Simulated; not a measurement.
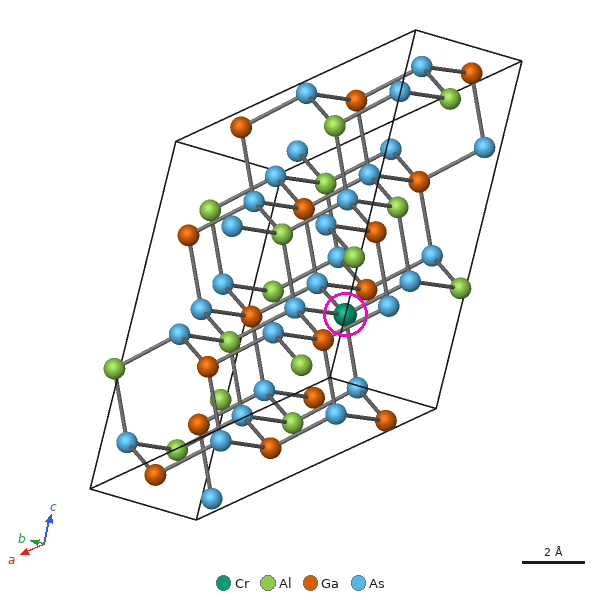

An orthographic ball-and-stick view of the structure, from a general direction. The lines enclose the supercell; boundary atoms appear with their images. The host is AlGaAs2, in a cell of 48 sites, and the cell is neutral. A ring marks the defect's site.

> Spot the defect.

Chromium on an aluminium site (a substitutional impurity). It is bonded to four As in a tetrahedral arrangement at about 2.5 Å.

The calculation used DFT PBE, scalar-relativistic, plane waves, PAW, with a 420 eV plane-wave basis, a 2×2×2 k-point grid, Gaussian smearing of 0.01 eV, collinear spins.

> Does the cell have a net magnetic moment?

Yes, a net moment of 3.0 μB per cell in this solution.

The atoms were relaxed in the host's cell with the program, DFT PBE, scalar-relativistic, plane waves, PAW.

Cost: the PBE relaxation behind this (48 atoms in its input) needed 3.9 min (wall time) on 4 threads of Intel Xeon 6975P-C (Granite Rapids), with a peak memory of 7.1 GiB. The machine was shared with other jobs. The program was a development build.
